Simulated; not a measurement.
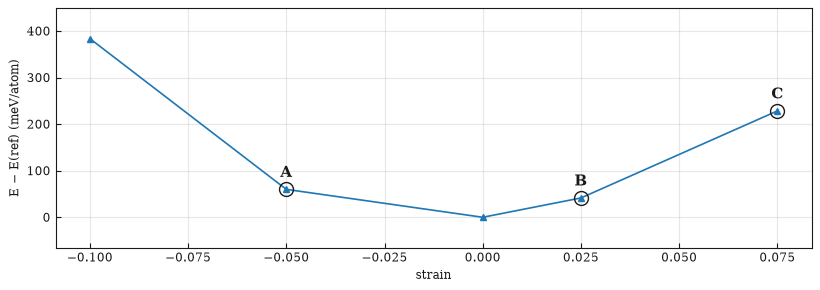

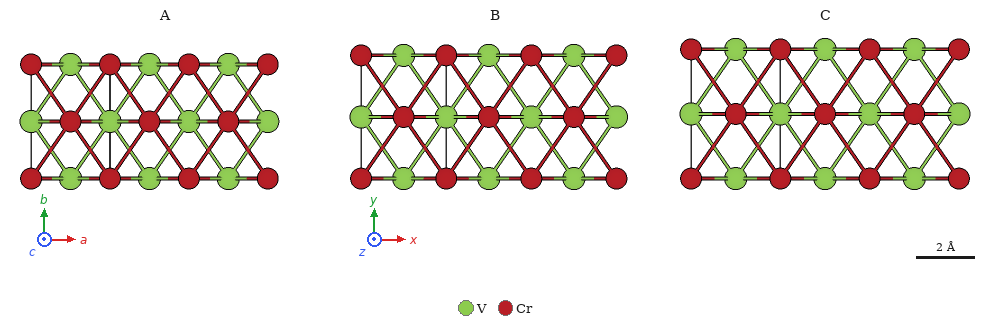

A crystal of VCr (Cmmm): the cell is strained equally along x and y, with the atoms kept at their fractional coordinates. x, y and z are the Cartesian axes of the input. The lettered frames are marked on the plot. A ball-and-stick model of the conventional cell (2 times the calculation's cell), repeated 3 × 1 × 2 with one cell outlined, seen along the c axis. Lengths and directions refer to the drawn axes.

All numbers below come from DFT PBEsol, scalar-relativistic, plane waves, PAW. (plane-wave cutoff 420 eV; k-point mesh 20 × 20 × 12; occupations gaussian; smearing width 0.15 eV; no spin polarisation). Energies (free energies at the smearing named) are counted from the cell as listed in its source, which wasn't relaxed.

**Describe the profile.**

The lowest computed point lies at the strain 0.00 (0 meV/atom). The unrelaxed reference is under a pressure of −5.0 GPa, which tilts the curve. The distortion keeps the space group Cmmm. At the strain −0.10 the cell of the drawing goes a 2.903 → 2.613 Å, b 4.201 → 3.781 Å.

Cost: 5 of the runs behind this (PBEsol single point; inputs of 2 atoms) needed 17 to 22 s of wall time each (median 20 s), on one thread (processor not recorded). The program was a development build.
